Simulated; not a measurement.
System: SnS₂, space group P6_3mc (No. 186).

Structure:
```
CELL_PARAMETERS angstrom
3.67585 0.00000 0.00000
-1.83792 3.18338 0.00000
0.00000 0.00000 12.33895
ATOMIC_POSITIONS crystal
Sn 0.66667 0.33333 0.12501
Sn 0.33333 0.66667 0.62501
S 0.00000 0.00000 0.50659
S 0.00000 0.00000 0.00659
S 0.33333 0.66667 0.24340
S 0.66667 0.33333 0.74340
```

Method: plane-wave DFT, no spin polarisation; energies at scaled volumes of the given cell, shape and fractions fixed, counted from the fit's minimum, third-order Birch-Murnaghan fit. Level: PBEsol.

- k mesh: 8×8×3
- occupations: Fermi–Dirac
- smearing width: 0.05 eV
- potentials: built-in PAW
- wave cutoff: 420 eV
- density cutoff: 1680 eV

What does the calculation give for the energy and pressure against volume? The volume takes the values 22.62, 23.10, 23.58, 24.06, 24.55, 25.03, 25.51 Å³/atom.

A third-order Birch–Murnaghan fit gives V0 = 23.88 Å³/atom, B0 = 75.9 GPa and B′ = 4.8. The energy is 17.52 meV/atom at volume 22.62 Å³/atom and 23.11 meV/atom at 25.51 Å³/atom; the lowest computed point is at volume 24.06 Å³/atom (0.33 meV/atom). The pressure falls from 4.69 GPa at volume 22.62 Å³/atom to −4.27 GPa at 25.51 Å³/atom, and changes sign near 23.89 Å³/atom.

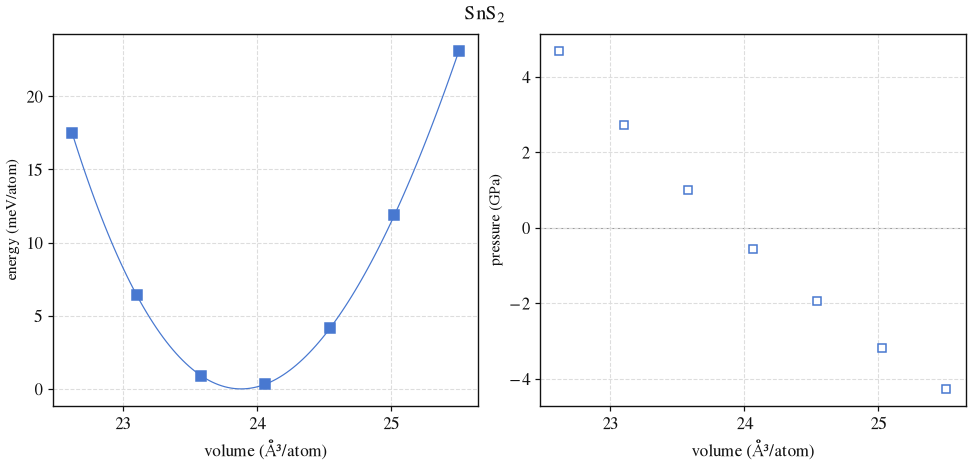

Keep in mind: shape and atomic fractions are frozen while scaling, which makes layered, chain and framework solids too stiff.

Cost: a run of the PBEsol equation of state behind this (6 atoms in its input) needed 56 s (wall time) on one thread of Intel Xeon at 2.3 GHz. The host was shared, and the program was a development build.
